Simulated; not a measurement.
## Energy of Al3Ni5 along a shift of atoms along one path

System: Al3Ni5 (Cmm2, 8 atoms in the cell).
Method: DFT PBEsol, scalar-relativistic, plane waves, PAW, no spin polarisation.

The 7 runs differ only in the geometry, by a shift of atoms along one path in a fixed cell. The shift s is measured from run 4: Al2 moves along the Cartesian direction (0.00, 0.00, 1.00), and Al1, Al3, Ni4, Ni5, Ni6, Ni7 and Ni8 with it in fixed proportion. The structure derives from a Materials Project entry.

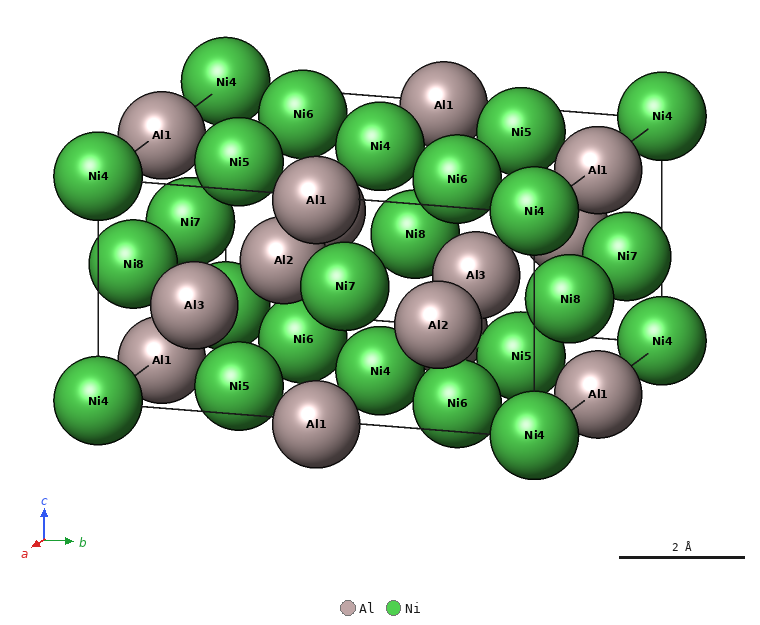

Figure 1. The structure of run 4 (spheres-only view of the cell 2 times as large as that of the calculation, set on its symmetry axes, seen slightly off an axis; atoms are numbered from 1 in the order of the input). An atom can appear more than once, as a periodic image.

## Input of run 4
```yaml
crystal:
  lattice:
    - [3.2933322733, -3.6919375996, 0.0]
    - [3.2933322733, 3.6919375996, 0.0]
    - [0.0, 0.0, 3.7203545688]
  atoms:
    - { symbol: Al, position: [0.5, 0.5, 0.0175717836] }
    - { symbol: Al, position: [0.7796888788, 0.2203111212, 0.5302390533] }
    - { symbol: Al, position: [0.2203111212, 0.7796888788, 0.5302390533] }
    - { symbol: Ni, position: [0.0, 0.0, -0.0110845007] }
    - { symbol: Ni, position: [0.0, 0.5, -0.0091514788] }
    - { symbol: Ni, position: [0.5, 0.0, -0.0091514788] }
    - { symbol: Ni, position: [0.276237307, 0.276237307, 0.4967538406] }
    - { symbol: Ni, position: [0.723762693, 0.723762693, 0.4967538406] }
basis:
  ecutwfc: 420
kpoints:
  mp_grid: { grid: [8, 8, 10] }
hamiltonian:
  xc: pbesol
scf:
  occupations: { method: gaussian, width: 0.15 }
output:
  forces: true
  stress: true
  eigenvalues: true
```

Command:
```bash
dft run input.yaml --threads 2 --pin off --max-ram 5120MiB --backend cpu --events-out ev --progress --plain --runs-dir out
```

Run 6 differs from it as follows:
```diff
-    - { symbol: Al, position: [0.5, 0.5, 0.0175717836] }
-    - { symbol: Al, position: [0.7796888788, 0.2203111212, 0.5302390533] }
-    - { symbol: Al, position: [0.2203111212, 0.7796888788, 0.5302390533] }
-    - { symbol: Ni, position: [0.0, 0.0, -0.0110845007] }
-    - { symbol: Ni, position: [0.0, 0.5, -0.0091514788] }
-    - { symbol: Ni, position: [0.5, 0.0, -0.0091514788] }
-    - { symbol: Ni, position: [0.276237307, 0.276237307, 0.4967538406] }
-    - { symbol: Ni, position: [0.723762693, 0.723762693, 0.4967538406] }
+    - { symbol: Al, position: [0.5, 0.5, 0.0351435672] }
+    - { symbol: Al, position: [0.7796888788, 0.2203111212, 0.5604781065] }
+    - { symbol: Al, position: [0.2203111212, 0.7796888788, 0.5604781065] }
+    - { symbol: Ni, position: [0.0, 0.0, -0.0221690014] }
+    - { symbol: Ni, position: [0.0, 0.5, -0.0183029576] }
+    - { symbol: Ni, position: [0.5, 0.0, -0.0183029576] }
+    - { symbol: Ni, position: [0.276237307, 0.276237307, 0.4935076811] }
+    - { symbol: Ni, position: [0.723762693, 0.723762693, 0.4935076811] }
```

## Results, with one run withheld

```tsv
run	shift s of Al2 (Å)	free energy per atom, from the lowest run given (meV)	pressure (GPa)	force along the path (eV/Å)
1	−0.4125	184.99	8.09	11.080
2	−0.2625	35.36	2.03	5.090
3	−0.0375	0.00	0.53	−2.484
4	0.0000	14.63	1.15	−3.765
5	0.0750	62.44	3.16	−6.473
6	0.1125	?	?	?
7	0.1500	136.88	6.19	−9.460
```

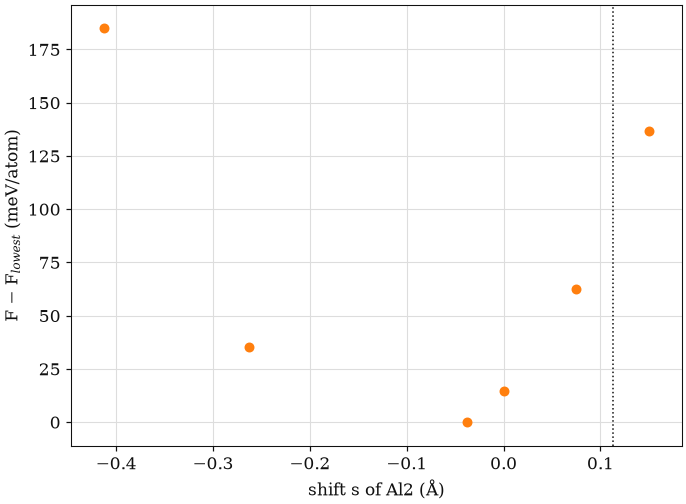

Figure 2. Free energy per atom of the runs given; the dotted line marks run 6.

What should run 6 give?

A cubic polynomial in the coordinate, fitted to the 6 runs given, misses them by at most 1.08 meV per atom. With x = s + 0.0813, it reads F = −11.076 + 139.43 x + 2176.1 x² − 94.784 x³ (meV per atom). At run 6 it gives 96.99 meV per atom, and the run itself gives 96.16. The slope of the fit gives a force −dF/ds of −7.778 eV/Å along the path (summed over the atoms that move), and the printed forces give −7.927 eV/Å. The fit has its minimum at s = −0.1133 Å. The fit misses that run by 0.83 meV per atom.

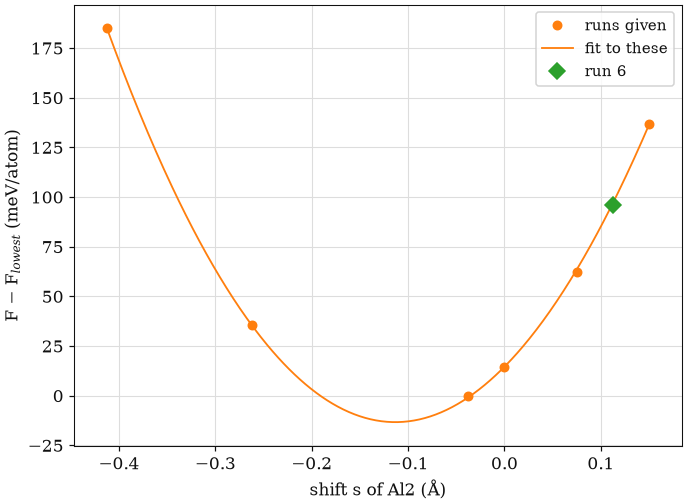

Figure 3. The fit and the withheld run.

## Output, shortened to warnings, some set-up lines, iterations and results (run 6)
```
Basis set: ecut = 420 eV, 1779 PW (Γ), exchange–correlation on 72×72×50 points (8 copies of the dense FFT grid, shifted against one another)
Symmetry: 4 space group operations
k-points: 126 of 640 (time reversal used)
Initial density: superposition of atomic densities (neutral atoms: chi_scale 0, normalization atom), corrected by the library's trained network
[...]
SCF iter   1: F=—  HF=-30602.327575 eV  |F-HF|=—  |Δ(HF+E_count)|=         —  Δρ=2.44e-2  dr2=3.21e-1  ethr=1.77e-3  ⟨swp⟩=6.8  Hψ=29144  notcnv=0  defer=29
SCF iter   2: F=—  HF=-30602.283257 eV  |F-HF|=—  |Δ(HF+E_count)|=   4.43e-2  Δρ=6.04e-3  dr2=2.50e-2  ethr=3.25e-4  ⟨swp⟩=3.0  Hψ=15058  notcnv=0  defer=376
SCF iter   3: F=—  HF=-30602.279974 eV  |F-HF|=—  |Δ(HF+E_count)|=   3.28e-3  Δρ=1.62e-3  dr2=2.56e-3  ethr=2.52e-5  ⟨swp⟩=1.0  Hψ=7196  notcnv=0  defer=376
SCF iter   4: F=—  HF=-30602.279525 eV  |F-HF|=—  |Δ(HF+E_count)|=   4.49e-4  Δρ=3.33e-4  dr2=7.70e-5  ethr=2.58e-6  ⟨swp⟩=2.1  Hψ=10434  notcnv=0  defer=376
SCF iter   5: F=—  HF=-30602.279642 eV  |F-HF|=—  |Δ(HF+E_count)|=   1.17e-4  Δρ=9.95e-5  dr2=1.06e-5  ethr=7.78e-8  ⟨swp⟩=2.2  Hψ=12304  notcnv=0  defer=376
SCF iter   6: F=—  HF=-30602.279640 eV  |F-HF|=—  |Δ(HF+E_count)|=   1.85e-6  Δρ=4.53e-5  dr2=1.94e-6  ethr=1.07e-8  ⟨swp⟩=2.4  Hψ=10749  notcnv=0  defer=376
SCF iter   7: F=—  HF=-30602.279639 eV  |F-HF|=—  |Δ(HF+E_count)|=   2.75e-7  Δρ=1.32e-5  dr2=1.08e-7  ethr=1.96e-9  ⟨swp⟩=2.2  Hψ=11436  notcnv=0  defer=376
SCF iter   8: F=-30602.279639 eV  HF=-30602.279639 eV  |F-HF|=3.75e-9  |Δ(HF+E_count)|=   1.90e-8  Δρ=2.75e-6  dr2=5.62e-9  ethr=1.01e-10  ⟨swp⟩=8.9  Hψ=32810  notcnv=0
SCF 1 converged in 8 iterations: F = -30602.279639 eV  dr2 = 5.62e-9
SCF converged after 8 iterations
Free energy (F): -30602.279639 eV
Harris-Foulkes:  -30602.279639 eV  (|F-HF|=3.75e-9)
Internal energy: -30602.237170 eV  (E = F + TS)
E sigma→0 (E₀):  -30602.258405 eV
Entropy (-TS):   -0.042470 eV (-5.309 meV/atom)
Fermi energy:    15.306960 eV
--- Per-component energies (eV) ---
  E_band       = -1594.995589
  E_kinetic    = 1508.105542
  E_local      = -21233.360293  (includes V_loc(G=0)·N_el)
  E_nonlocal   = 3220.098791
  E_hartree    = 9100.869453
  E_xc         = -548.805514
  E_vxc        = -644.746482  (∫ρ·V_xc dr)
  E_paw        = -9349.133524  (= ΣΔE_a)
  E_vpaw       = -2646.825672  (= ΣTr[D̂ρ^β])
  E_aug_tail   = 0.002333  (compensation charges beyond the density's cutoff)
  E_ewald      = -13301.057820
  E_core_change = 1.043861  (= ΣΔE_core)
  E_smearing   = -0.042470  (= −TS)
  E_closure    = 0.000000  (closes the sum)
  Σ components = -30602.279639   (vs F -30602.279639, Δ=0.00e0)
--- Forces (eV/Å), atoms counted from 1 ---
  atom   1  Al     0.00000000     0.00000000    -1.41549299
  atom   2  Al     0.00000000     0.37965618    -2.59996801
  atom   3  Al     0.00000000    -0.37965618    -2.59996801
  atom   4  Ni     0.00000000     0.00000000     2.05269819
  atom   5  Ni     0.00000000     0.00000000     1.69552323
  atom   6  Ni     0.00000000     0.00000000     1.69552323
  atom   7  Ni    -0.21387984     0.00000000     0.58584873
  atom   8  Ni     0.21387984     0.00000000     0.58584873
  max |Σ_I F_I| component: 1.31e-5 eV/Å
--- Stress (GPa, compression-positive) ---
        5.373813       0.000000       0.000000
        0.000000       2.575603       0.000000
        0.000000       0.000000       5.692989
  P = ⅓ Tr σ = 4.5475 GPa (45.475 kbar)
```

Notes: The run has no spin polarisation, so a magnetic state may lie lower.

Time and hardware: 7 timed runs behind this (PBEsol single point; inputs of 8 atoms) took 20 to 24 s of wall time each (median 21 s), on 2 threads of Intel Xeon Platinum 8488C (Sapphire Rapids). The hosts were shared, and the program was a development build.
